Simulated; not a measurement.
Consider Ta5N6.

Input

```
crystal:
  lattice:
    - [5.2869813489, 0.0, 0.0]
    - [-2.6434906745, 4.5786601575, 0.0]
    - [0.0, 0.0, 10.6244310432]
  atoms:
    - { symbol: Ta, position: [0.3333333333, 0.6666666667, 0.0] }
    - { symbol: Ta, position: [0.6666666667, 0.3333333333, 0.5] }
    - { symbol: Ta, position: [0.6666666667, 0.3333333333, 0.0] }
    - { symbol: Ta, position: [0.3333333333, 0.6666666667, 0.5] }
    - { symbol: Ta, position: [0.3232428687, 0.0, 0.25] }
    - { symbol: Ta, position: [0.3232428687, 0.3232428687, 0.75] }
    - { symbol: Ta, position: [0.0, 0.3232428687, 0.25] }
    - { symbol: Ta, position: [0.6767571313, 0.0, 0.75] }
    - { symbol: Ta, position: [0.6767571313, 0.6767571313, 0.25] }
    - { symbol: Ta, position: [0.0, 0.6767571313, 0.75] }
    - { symbol: "N", position: [0.3442502577, 0.0, 0.621921451] }
    - { symbol: "N", position: [0.3442502577, 0.3442502577, 0.121921451] }
    - { symbol: "N", position: [0.0, 0.3442502577, 0.621921451] }
    - { symbol: "N", position: [0.6557497423, 0.0, 0.121921451] }
    - { symbol: "N", position: [0.6557497423, 0.6557497423, 0.621921451] }
    - { symbol: "N", position: [0.0, 0.6557497423, 0.121921451] }
    - { symbol: "N", position: [0.0, 0.6557497423, 0.378078549] }
    - { symbol: "N", position: [0.6557497423, 0.6557497423, 0.878078549] }
    - { symbol: "N", position: [0.6557497423, 0.0, 0.378078549] }
    - { symbol: "N", position: [0.0, 0.3442502577, 0.878078549] }
    - { symbol: "N", position: [0.3442502577, 0.3442502577, 0.378078549] }
    - { symbol: "N", position: [0.3442502577, 0.0, 0.878078549] }
basis:
  ecutwfc: 500
kpoints:
  mp_grid: { grid: [12, 12, 4] }
hamiltonian:
  xc: r2scan
scf:
  occupations: { method: gaussian, width: 0.1 }
output:
  forces: true
  stress: true
  eigenvalues: true
  write_density: true
  write_potential: true
  elf: true
  volumetric_format: npy
relax:
  adjacent_minimum: "off"
  f_tol: 0.01
  max_steps: 30
  cell: { stress_tol: 0.1, fix: [volume] }
```

Launched as:

```sh
dft run input.yaml --threads 4 --pin off --max-ram 10240MiB --backend cpu --events-out ev --progress --plain --runs-dir out
```

Below, planes, directions and counts refer to the conventional cell (a = 5.29 Å, b = 5.29 Å, c = 10.62 Å, α = 90.00°, β = 90.00°, γ = 120.00°).

The fields are those of the run's last geometry, not of the input's.

Space group P6₃/mcm; changed on purpose from its base cell (volume × 1.06, shape and atoms relaxed); computed pressure about −16 GPa in this cell.

These are results of DFT r2SCAN, scalar-relativistic, plane waves, PAW, not measurements.

Question: Predict the valence pseudo-density and electron localisation function between the atoms.

Answer: Ta–N (2.16 Å): ρ at the midpoint is about 0.61 e/Å³; the ELF peaks at about 0.80 in the valence shell of N, 0.6 Å from its nucleus, and is about 0.20 at the midpoint: no shared electron pair shows on this line.
Ta–N (2.23 Å): ρ at the midpoint is about 0.52 e/Å³; the ELF peaks at about 0.80 in the valence shell of N, 0.7 Å from its nucleus, and is about 0.20 at the midpoint: no localised pair shows between them.
Ta–Ta (3.20 Å): the density is about 0.21 e/Å³ at the midpoint; the ELF is about 0.15 at the midpoint; no localised pair shows between them.

Question: Metal or insulator at this level of theory?

Answer: It has no gap at the Fermi level in this calculation; for some compounds with open d or f shells that is a failure of the functional, or of the magnetic order tried, and not a property.

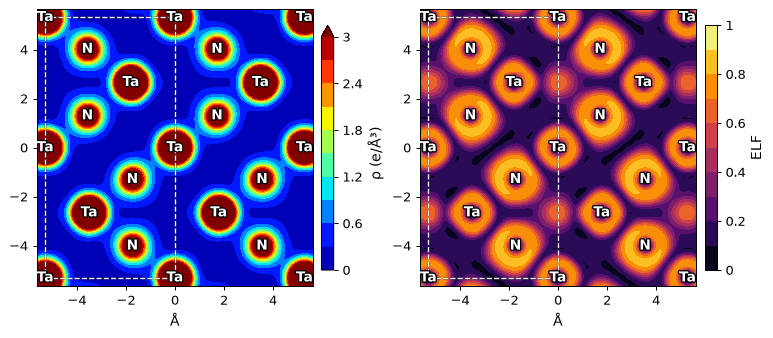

Computed valence pseudo-density and electron localisation function on the (010) plane of the conventional cell, in this order. 

Timing: the r2SCAN fixed-volume relaxation behind this (22 atoms in its input) needed 2.6 min (wall time) on 4 threads of Intel Xeon 6975P-C (Granite Rapids), with a peak memory of 2.7 GiB. The host was shared, and the program was a development build.
